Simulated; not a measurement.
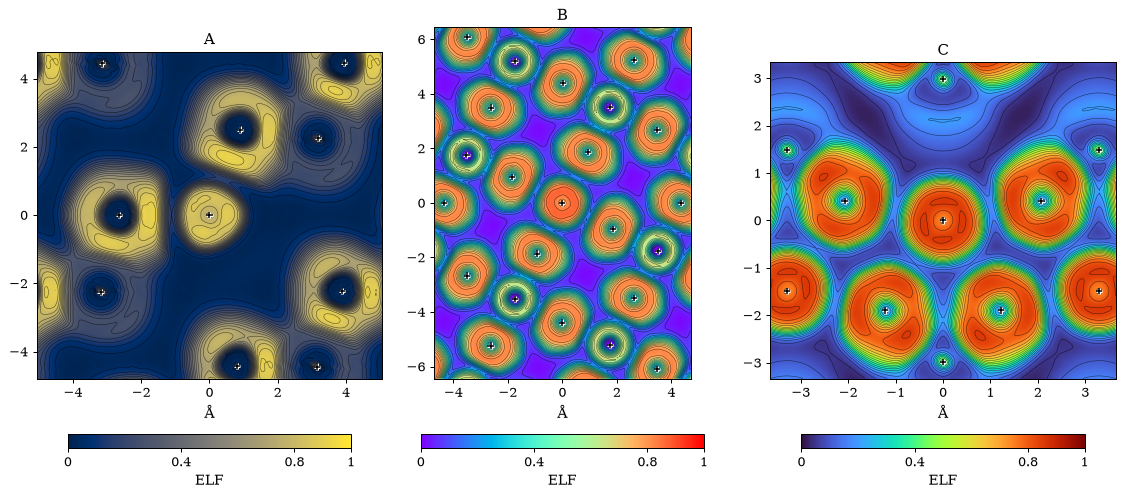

The electron localisation function of 3 systems, each on a plane through atoms (crosses mark nuclei in the plane).

Theory: DFT PBEsol, scalar-relativistic, plane waves, PAW.

System 1: HfSiO4, the (010) plane of the conventional cell. Space group I4₁/amd; a structure from a database of computed crystals, not necessarily the ambient phase.

```
CELL_PARAMETERS angstrom
6.58202 0.00000 0.00000
0.00000 6.58202 0.00000
0.00000 0.00000 5.96613
ATOMIC_POSITIONS crystal
Hf 0.00000 0.00000 0.00000
Hf 0.50000 0.50000 0.50000
Hf 0.00000 0.50000 0.25000
Hf 0.50000 0.00000 0.75000
Si 0.50000 0.00000 0.25000
Si 0.00000 0.50000 0.75000
Si 0.00000 0.00000 0.50000
Si 0.50000 0.50000 0.00000
O 0.00000 0.81521 0.31813
O 0.50000 0.31521 0.81813
O 0.68479 0.00000 0.06813
O 0.18479 0.50000 0.56813
O 0.31521 0.00000 0.06813
O 0.81521 0.50000 0.56813
O 0.00000 0.18479 0.31813
O 0.50000 0.68479 0.81813
O 0.31521 0.50000 0.18187
O 0.81521 0.00000 0.68187
O 0.50000 0.18479 0.43187
O 0.00000 0.68479 0.93187
O 0.00000 0.31521 0.93187
O 0.50000 0.81521 0.43187
O 0.18479 0.00000 0.68187
O 0.68479 0.50000 0.18187
```

System 2: Sr7LuTi6O21 (cell with a defect), the (101) plane of the calculation cell. The program warned that a starting moment wasn't kept; spin-polarised, but the moments vanished.

```cif
data_structure
_symmetry_space_group_name_H-M 'P 1'
_symmetry_Int_Tables_number 1
_cell_length_a 6.7397
_cell_length_b 8.7009
_cell_length_c 8.7009
_cell_angle_alpha 113.578
_cell_angle_beta 104.963
_cell_angle_gamma 104.963
_cell_volume 412.41
loop_
_atom_site_label
_atom_site_type_symbol
_atom_site_fract_x
_atom_site_fract_y
_atom_site_fract_z
_atom_site_occupancy
Sr1 Sr 0.85535 0.42984 0.14086 1
Sr2 Sr 0.14307 0.57343 0.86041 1
Sr3 Sr 0.57143 0.28571 0.42857 1
Sr4 Sr 0.43163 0.71756 0.57270 1
Sr5 Sr 0.71123 0.85387 0.28444 1
Sr6 Sr 0.99979 0.99800 0.99673 1
Sr7 Sr 0.28750 0.14159 0.71629 1
Lu1 Lu 0.07143 0.28571 0.42857 1
Ti1 Ti 0.35936 0.42798 0.13899 1
Ti2 Ti 0.78350 0.14345 0.71815 1
Ti3 Ti 0.64894 0.57530 0.86042 1
Ti4 Ti 0.92576 0.71756 0.57083 1
Ti5 Ti 0.21710 0.85387 0.28631 1
Ti6 Ti 0.49391 0.99613 0.99672 1
O1 O 0.22847 0.36491 0.27977 1
O2 O 0.50802 0.50591 0.00470 1
O3 O 0.91439 0.20651 0.57737 1
O4 O 0.79114 0.64855 0.72072 1
O5 O 0.07143 0.78571 0.42857 1
O6 O 0.35172 0.92288 0.13642 1
O7 O 0.63483 0.06552 0.85245 1
O8 O 0.37727 0.43452 0.65657 1
O9 O 0.64387 0.57786 0.35789 1
O10 O 0.07143 0.28571 0.92857 1
O11 O 0.93190 0.70959 0.07264 1
O12 O 0.21096 0.86184 0.78450 1
O13 O 0.49899 0.99357 0.49926 1
O14 O 0.76559 0.13691 0.20057 1
O15 O 0.14927 0.05771 0.34937 1
O16 O 0.42830 0.21503 0.06574 1
O17 O 0.85503 0.92978 0.64876 1
O18 O 0.71455 0.35640 0.79140 1
O19 O 0.99359 0.51371 0.50777 1
O20 O 0.28783 0.64165 0.20838 1
O21 O 0.57143 0.78571 0.92857 1
```

System 3: CaGa15P16 (cell with a defect), the (011̄) plane of the calculation cell. Spin-polarised.

```
Ca Ga P
1.0
     5.43845   -5.43845    5.43845
    -5.43845    5.43845    5.43845
    -5.43845   -5.43845   -5.43845
Ca Ga P
1 15 16
Cartesian
  -2.7192 -2.7192 0.0000
  0.0420 -2.7148 2.7612
  2.7192 -2.7192 5.4384
  -0.0420 -5.3965 5.4340
  -2.7148 0.0420 2.7612
  -0.0420 -8.1532 2.6772
  -2.7192 -2.7192 5.4384
  -0.0420 -0.0420 5.4429
  -2.7237 -5.4804 2.7612
  0.0420 -2.7237 8.1157
  -5.3965 -0.0420 5.4340
  -2.7192 2.7192 5.4384
  -2.7237 0.0420 8.1157
  -5.4804 -2.7237 2.7612
  -5.3965 -5.3965 5.4429
  -8.1532 -0.0420 2.6772
  -6.6228 1.1843 3.9036
  -4.0869 1.3844 6.7733
  4.0541 -4.0869 4.1036
  1.1843 -6.6228 3.9036
  -1.1843 -1.1843 1.5349
  -4.0541 -4.0541 6.8062
  -1.3844 -4.0541 4.0707
  -4.0541 -6.7900 -1.3349
  -1.3844 -6.7900 1.3349
  1.3844 -4.0869 6.7733
  -4.0541 -1.3844 4.0707
  -6.7900 -4.0541 -1.3349
  -1.3844 -1.3844 6.8062
  -4.2541 -4.2541 1.5349
  -4.0869 4.0541 4.1036
  -6.7900 -1.3844 1.3349
```

Q: Which map belongs to which system?

A: Panel A is system 3, CaGa15P16: the plane holds Ca, Ga and P. Ga–P (2.31 Å): the ELF peaks at about 0.90 in the valence shell of P, 0.8 Å from its nucleus, and is about 0.75 at the midpoint. Panel B is system 2, Sr7LuTi6O21: the plane holds Lu, Ti and O. Ti–O (1.85 Å): the ELF peaks at about 0.85 in the valence shell of O, 0.6 Å from its nucleus, and is about 0.25 at the midpoint: no shared electron pair shows on this line. Panel C is system 1, HfSiO4: the plane holds Hf, Si and O. Si–O (1.63 Å): the ELF peaks at about 0.85 between the atoms: a shared but strongly polarised pair.

Wall times: PBEsol cell relaxation (12 atoms), 20 s; PBEsol relaxation (2 runs, 32 to 35 atoms), 52 s to 2.3 min each. They ran on 8 threads of Arm Neoverse V2. Launch command: `dft run input.yaml --threads 8 --pin off --max-ram 16384MiB --backend cpu --events-out ev --progress --plain --runs-dir out`. This isn't a like-for-like benchmark. The hosts were shared, and the program was a development build.
